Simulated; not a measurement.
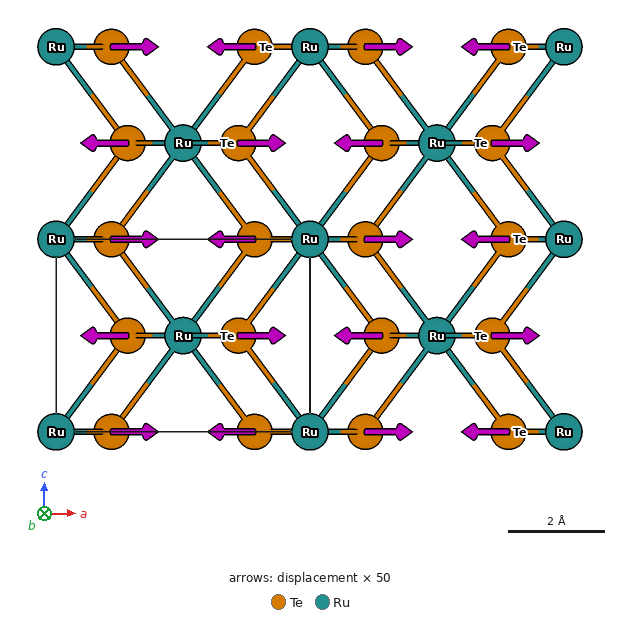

A relaxation of a crystal of Te2Ru (set up in Pnnm). The starting structure is drawn; purple arrows show the displacements (the part carried along by the change of the cell is left out), magnified 50 times.

The picture is a ball-and-stick view of the cell of the calculation, repeated 2 × 1 × 2 with one cell outlined, seen along the b axis.

These are results of an electronic-structure code, DFT LDA, scalar-relativistic, plane waves, PAW, not measurements. (plane-wave cutoff 420 eV; k-point mesh 8 × 6 × 10; occupations gaussian; smearing width 0.02 eV; no spin polarisation; cell and atoms relaxed; force threshold 0.005 eV/Å; at most 80 steps)

> Describe the change and its energy.

After 2 accepted moves (5 points after the start) the energy has fallen by 7.8 meV per atom. Largest force component: 0.27 eV/Å at the start, 0.0011 eV/Å at the end. Pressure: −3.16 GPa at the start and −0.01 GPa at the end. The line search rejected the trial steps at points 1, 3 of the run, counted from 0. The SCF was repeated once at an unchanged geometry on a basis and grid sized afresh for the cell, which shifted the energy by 0.2 meV per atom at most. The largest moves relative to the cell, 0.023 Å, are those of Te atoms. Ru stays in place. The volume changes by −2.4 %, with a 5.292 → 5.235 Å (−1.1 %), b 6.404 → 6.347 Å (−0.9 %), c 4.012 → 3.992 Å (−0.5 %). Near-neighbour distances that change, for instance: Ru–Te 2.640 → 2.613 Å, Ru–Te 2.622 → 2.596 Å, Te–Te 2.864 → 2.882 Å. The space group stays Pnnm (No. 58). The run took 5.4 min on 1 thread of Arm Neoverse V2, on a shared host, peak memory 0.84 GiB.
